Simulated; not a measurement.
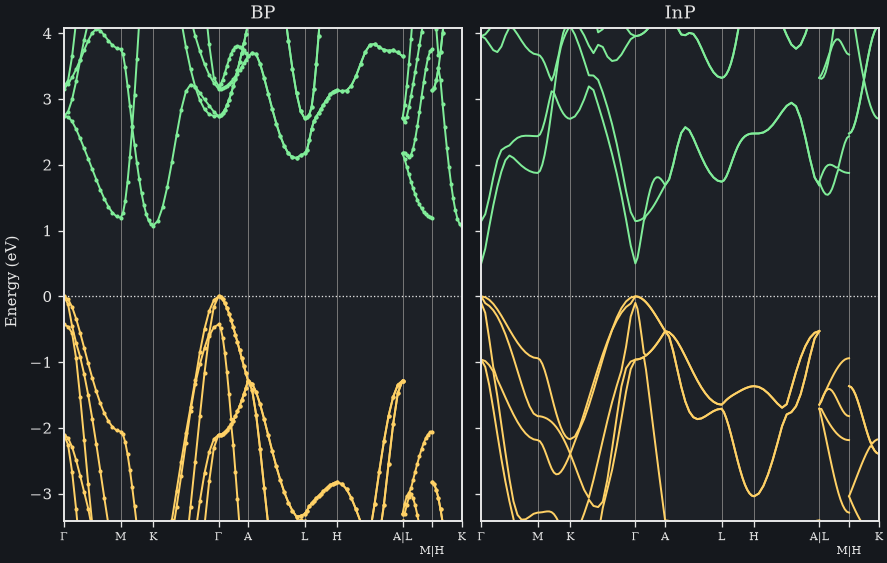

Band structures of two compounds with space group P6_3mc and 4 atoms in the cell that differ in one element, each in its own cell. Zero is the valence-band top, or the Fermi level for a metal. Computed with an electronic-structure code: DFT PBE, scalar-relativistic, plane waves, PAW, no spin polarisation.

### What does putting In in place of B do to the gap?

Gaps along the path: BP 1.08 eV (indirect), at 11.8 Å³ per atom; InP 0.50 eV (direct), at 26.5 Å³ per atom. Going from B to the heavier In narrows the gap by 0.58 eV.

Of two timed runs behind this (PBE single point), the shorter took 39 s of wall time and the longer 2 min, on one thread of AMD EPYC 7R43 (Zen 3) or AMD EPYC 9R45 (Zen 5). Shared hosts; development build.
